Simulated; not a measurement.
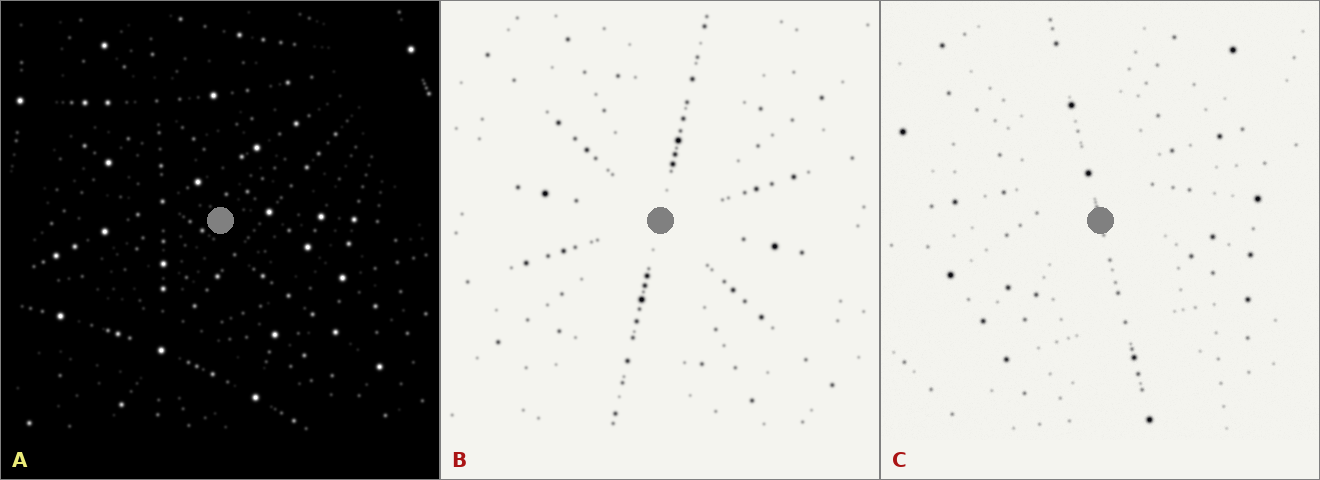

Simulated back-reflection Laue patterns (white X-rays, 0.45 to 2.2 Å, flat plate covering ±45° about the beam, kinematic intensities, seen from the source). Crystal: CoAs, space group Pnma (No. 62), a = 5.26 Å, b = 3.50 Å, c = 5.86 Å. Structure: the end point of a relaxation with the program, DFT PBE, scalar-relativistic, plane waves, PAW.

```cif
data_structure
_symmetry_space_group_name_H-M 'Pnma'
_symmetry_Int_Tables_number 62
_cell_length_a 5.2621
_cell_length_b 3.4955
_cell_length_c 5.8616
_cell_angle_alpha 90.000
_cell_angle_beta 90.000
_cell_angle_gamma 90.000
_cell_volume 107.82
loop_
_atom_site_label
_atom_site_type_symbol
_atom_site_symmetry_multiplicity
_atom_site_Wyckoff_symbol
_atom_site_fract_x
_atom_site_fract_y
_atom_site_fract_z
_atom_site_occupancy
Co1 Co 4 c 0.49964 0.75000 0.29940 1
As1 As 4 c 0.79891 0.75000 0.58833 1
```

Q: The directions [100], [101], [111] point towards the source, in some order. Which is which?

A: A: [111], symmetry 1 (no symmetry). B: [100], symmetry 2mm (a twofold axis with two mirror lines). C: [101], symmetry m (one mirror line). The Laue class is mmm.

Cost: the PBE cell relaxation behind this (8 atoms in its input) took 24 min of wall time on one thread (processor not recorded). Command: `dft run input.yaml --threads 1 --pin off --max-ram 2560MiB --backend cpu --events-out ev --progress --plain --runs-dir out`. The program was a development build.
